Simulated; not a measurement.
Structure data:

```
Ga As
1.0
     3.99777    0.00000    0.00000
     0.00000    3.99777    0.00000
     0.00000    0.00000    5.65370
Ga As
2 2
Direct
  0.00000 0.50000 0.71462
  0.50000 0.00000 0.21462
  0.00000 0.00000 0.00000
  0.50000 0.50000 0.50000
```

### Describe what this structure looks like.

The solid is GaAs. Symmetry: Imm2 (No. 44), body-centred orthorhombic lattice. Cell content 2 Ga, 2 As; Z = 2. Each Ga atom is coordinated by four As in a distorted tetrahedral arrangement at 2.34 to 2.57 Å. Each As atom has four Ga in a distorted tetrahedral arrangement at 2.34 to 2.57 Å around it. The bonds build a three-dimensional framework.

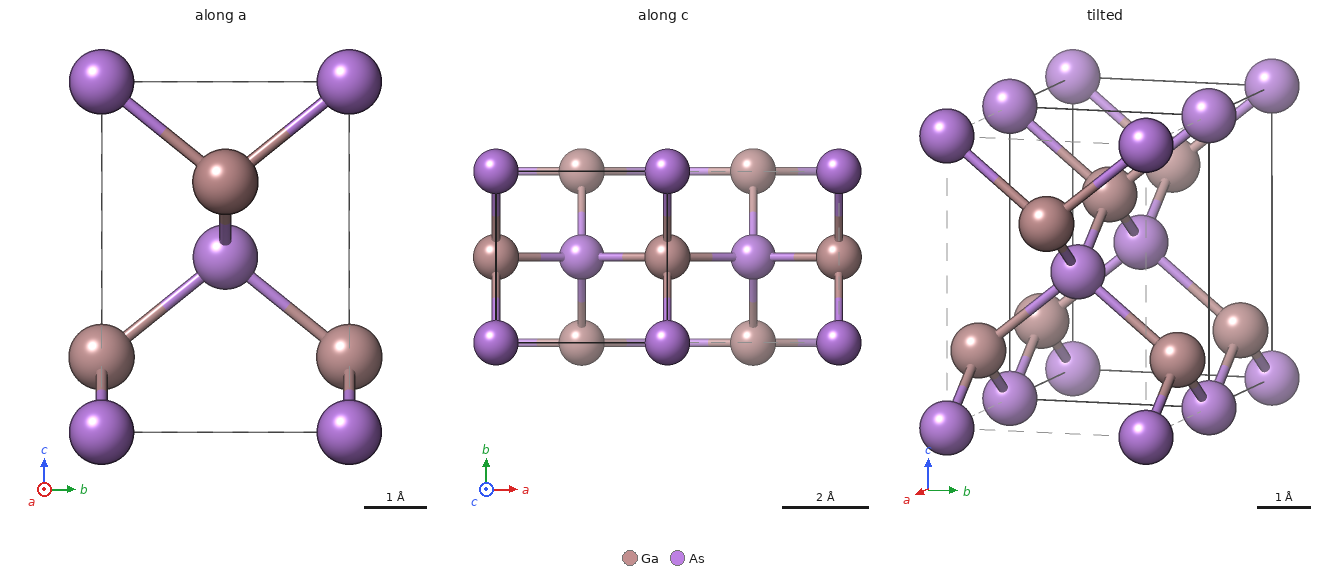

An orthographic ball-and-stick view of the structure, along the a axis, along the c axis and slightly off an axis. 2×1×1 cells are drawn; the solid outline is the conventional unit cell.

The structure was taken from a structure as deposited in the Crystallography Open Database. The cell was then strained or its atoms displaced on purpose. It went into a calculation with the program.

At this level of theory the cell isn't at rest (force components up to 1.8 eV/Å), so its distances can differ from those at equilibrium, the more so the softer the solid.

The PBEsol single point behind this (2 atoms in its input) needed 4.2 s on one thread (processor not recorded). The program was a development build.
